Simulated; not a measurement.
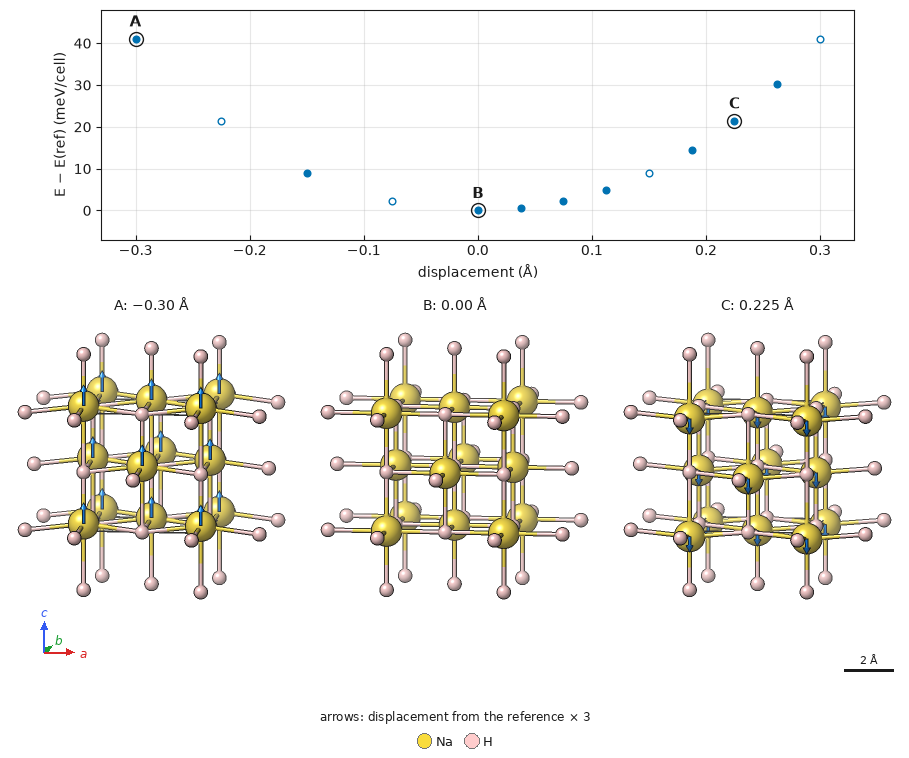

Energy scan for crystalline NaH (Fm-3m), in which the whole Na sublattice is shifted rigidly, towards the nearest copy of atom 2 (H) at 2.440 Å, all else fixed. The lettered frames are marked on the plot. Hollow markers are points alike by symmetry, not computed again. The picture is a ball-and-stick view of the conventional cell (4 times the calculation's cell), seen along the b axis, with a slight tilt. Blue arrows: displacements from the reference. Lengths and directions refer to the drawn axes.

Computed with DFT PBE, scalar-relativistic, plane waves, PAW. (plane-wave cutoff 420 eV; k-point mesh 8 × 8 × 8; occupations gaussian; smearing width 0.05 eV; no spin polarisation). Energies (free energies at the smearing named) are counted from the cell as listed in its source, which wasn't relaxed.

Q: What does the scan show?

A: The lowest computed point lies at the displacement 0.00 Å (0.0 meV/cell). The curvature at zero is about 0.77 eV/Å² per cell. The well is symmetric. At the highest point the shortest interatomic distance is 2.14 Å, against 2.44 Å in the reference. The distortion takes the space group from Fm-3m to I4mm.

Cost: 9 of the runs behind this (PBE single point; inputs of 2 atoms) needed 0.36 to 0.68 s of wall time each (median 0.68 s), on one thread (processor not recorded). The program was a development build.
